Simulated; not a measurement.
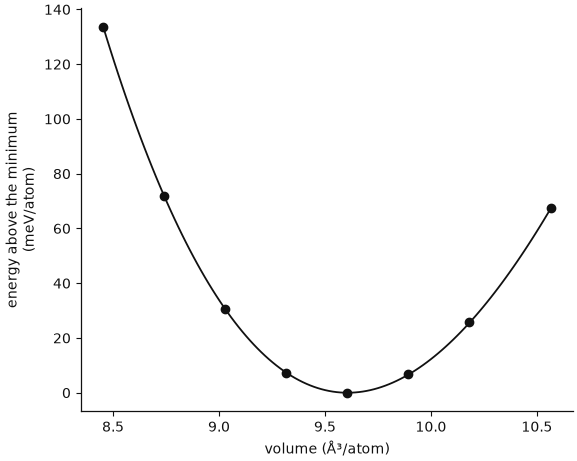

Plotted: energy above the minimum against volume for Si₃N₄, space group I-43d (No. 220).

The given structure:
```
CELL_PARAMETERS angstrom
-3.22754 3.22754 3.22754
3.22754 -3.22754 3.22754
3.22754 3.22754 -3.22754
ATOMIC_POSITIONS crystal
Si 0.25000 0.12500 0.87500
Si 0.87500 0.25000 0.12500
Si 0.75000 0.37500 0.62500
Si 0.62500 0.75000 0.37500
Si 0.12500 0.87500 0.25000
Si 0.37500 0.62500 0.75000
N 0.56169 0.56169 0.56169
N 0.43831 0.50000 0.00000
N 0.50000 0.00000 0.93831
N 0.00000 0.43831 0.50000
N 0.93831 0.50000 0.00000
N 0.06169 0.06169 0.06169
N 0.00000 0.93831 0.50000
N 0.50000 0.00000 0.43831
```

Calculation: third-order Birch-Murnaghan fit to density functional energies at scaled volumes of the given relaxed cell, shape and atoms relaxed at each volume (as far as symmetry leaves them free); energies count from the fitted minimum; plane waves with PAW datasets, Γ-centred k mesh. Level: PBEsol, no spin polarisation.

```csv
setting,value
wave cutoff,420 eV
k mesh,6×6×6
occupations,Gaussian
smearing width,0.02 eV
```

From this curve and the settings, what does the calculation give for the pressure and gap on the k mesh at the same points?

The pressure falls from 40.20 GPa at volume 8.453 Å³/atom to −20.84 GPa at 10.567 Å³/atom, and changes sign near 9.61 Å³/atom. The gap on the k mesh stays open and runs from 3.954 eV at volume 8.453 Å³/atom to 3.556 eV at 10.567 Å³/atom, with its largest value, 4.060 eV, at 9.030 Å³/atom.

```csv
volume (Å³/atom),pressure (GPa),gap on the k mesh (eV)
8.453,40.20,3.954
8.742,28.47,4.044
9.030,17.81,4.060
9.318,8.31,4.044
9.606,-0.01,3.978
9.894,-7.33,3.857
10.182,-13.68,3.737
10.567,-20.84,3.556
```

Wall time of the runs with 14 atoms in the input, where recorded: PBEsol relaxation (7 runs), 6.5 to 7.2 s each; PBEsol cell relaxation, 9.2 s. They ran on 4 threads of virtual AMD Turin (Zen 5). Launch command: `dft run input.yaml --threads 4 --pin off --max-ram 10240MiB --backend cpu --events-out ev --progress --plain --runs-dir out`. Each time covers all that its run computed. The hosts were shared with other jobs. The program was a development build.
